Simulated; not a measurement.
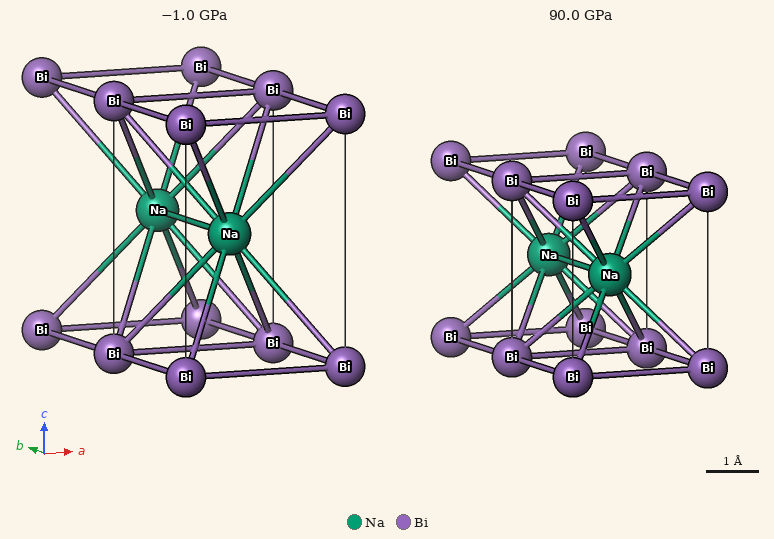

Solid NaBi (set up in P4/mmm), relaxed (cell and atoms) at several target pressures. The picture shows the first and the last member. A ball-and-stick model of the cell of the calculation, repeated 1 × 2 × 1 with one cell outlined, seen slightly off an axis.

Computed with an electronic-structure code: DFT PBEsol, scalar-relativistic, plane waves, PAW. Set-up: plane-wave cutoff 420 eV; k-point mesh 12 × 12 × 10 at −1.0 to 4.0, 14 × 14 × 10 at 12.0 to 50.0, 14 × 14 × 12 at 90.0 GPa; occupations gaussian; smearing width 0.1 eV; no spin polarisation; cell and atoms relaxed; force threshold 0.008 eV/Å.

```tsv
pressure (GPa)	volume (Å³/atom)	a (Å)	c (Å)
−1.0	28.676	3.397	4.969
0.0	27.711	3.364	4.897
1.0	26.938	3.337	4.838
4.0	25.102	3.274	4.683
12.0	22.065	3.200	4.310
25.0	?	?	?
50.0	16.648	2.986	3.734
90.0	14.364	2.878	3.469
```

**Estimate the missing row from the others, and compare with the calculation.**

Murnaghan's form V = V₀(1 + B′P/B₀)^(−1/B′), with V₀ = 27.711 Å³ from the row at zero pressure, fits the other rows with B₀ = 33.7 GPa and B′ = 3.61 (largest miss 0.081 Å³). At 25.0 GPa it gives 27.711 × (1 + 3.61 × 25.0/33.7)^(−1/3.61) = 19.318 Å³ per atom. The calculation gives 19.386 Å³/atom (a = 3.096 Å, c = 4.045 Å). The estimate is 0.068 Å³/atom too low. From the first member to the last: Bi–Na 3.456 → 2.674 Å, Bi–Bi 3.397 → 2.878 Å, Na–Na 3.397 → 2.878 Å.

The whole series:

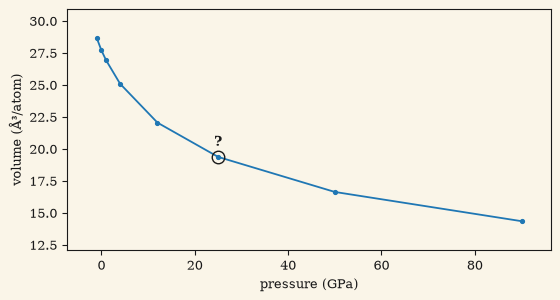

Run times: 8 of the runs behind this (inputs of 2 atoms) took 17 to 53 s of wall time each (median 41 s), on one thread of Intel Xeon 6975P-C (Granite Rapids), where recorded. For example: PBEsol cell relaxation, 17 s. Some hosts were shared, and the program was a development build.
